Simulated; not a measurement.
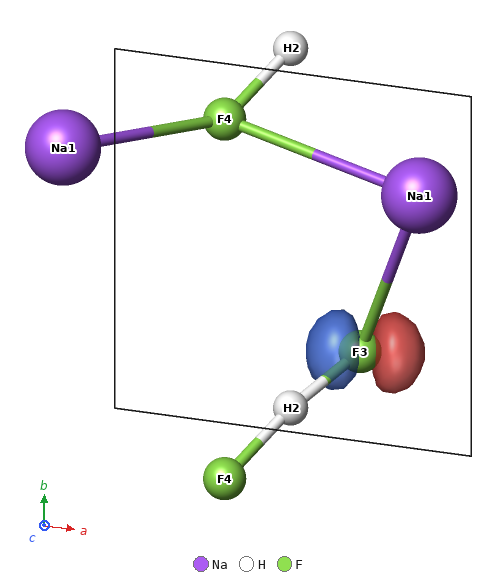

NaHF2: one atom of the 4-atom cell (and its periodic copies) was moved a little. Density after less density before, blue at +1 and red at −1 e/Å³, seen along the c axis; cell a = 3.82 Å, b = 3.82 Å, c = 3.24 Å, α = 96.06°, β = 96.06°, γ = 96.95°. The lobes lie largely inside the PAW sphere, where the density is a smoothed one.

Space group C2. The cell comes from a database of computed structures, not from a measurement.

The calculation used DFT r2SCAN, scalar-relativistic, plane waves, PAW.

### Find the displaced atom and its direction.

F3 moved towards the blue lobe, to the left in the picture. In the run the shift was 0.10 Å roughly along [−1 0 0] in the axes of the cell drawn.

### How much does the computed force on the atom change?

The force on it changes by 1.07 eV/Å along the move, against it: a stiffness of about 11 eV/Å² for this sublattice shift.

Run times: 46 s (moved atom) and 34 s (base cell), on 1 thread of Intel(R) Xeon(R) 6975P-C (Granite Rapids) (shared host).
